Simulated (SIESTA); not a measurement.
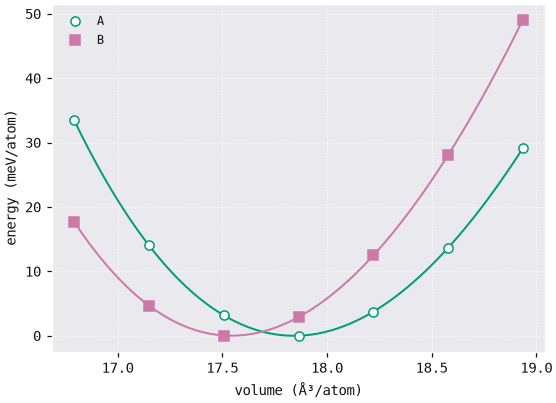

The figure compares two calculations of the energy against volume, each curve from its own zero. The first is for MoS₂, space group P6_3/mmc (No. 194).

The cell holds 6 atoms.

Method: DFT in numerical atomic orbitals with pseudopotentials, no spin polarisation; energies at scaled volumes of the given cell, shape and fractions fixed, counted from the fit's minimum, third-order Birch-Murnaghan fit (SIESTA 5.4.2). Level: PBEsol.

- k mesh: 10×10×3
- occupations: Fermi–Dirac
- smearing width: 0.05 eV
- potentials: PseudoDojo 0.4 standard, converted to PSML, two zetas on semicore shells
- program settings: basis DZP, mesh cutoff 800 Ry

In the second, the level changes from PBEsol to LDA. The second calculation uses k mesh 8×8×2.

Which of A and B is the second calculation, and what did the change do?

Answer. B. The equilibrium volume falls from 17.84 to 17.54 Å³/atom (−1.7 %) and the bulk modulus rises from 155 to 163 GPa (+5.2 %).

For both, limits of the calculation: mulliken charges of long orbitals; the atomic fractions, and in a volume scan the shape, are frozen while scaling, which makes layered, chain and framework solids too stiff.

V0 and the bulk modulus come from third-order Birch–Murnaghan fits.

Wall time of the runs with 6 atoms in the input: PBEsol single point (7 runs), 88 to 97 s each; LDA single point (7 runs), 1.7 to 1.9 min each; PBEsol equation of state, 11 min; LDA equation of state, 13 min. They ran on one thread of AMD EPYC 7R43 (Zen 3) or Intel Xeon 6975P-C (Granite Rapids). This isn't a like-for-like benchmark. The hosts were shared, so the times are rough.
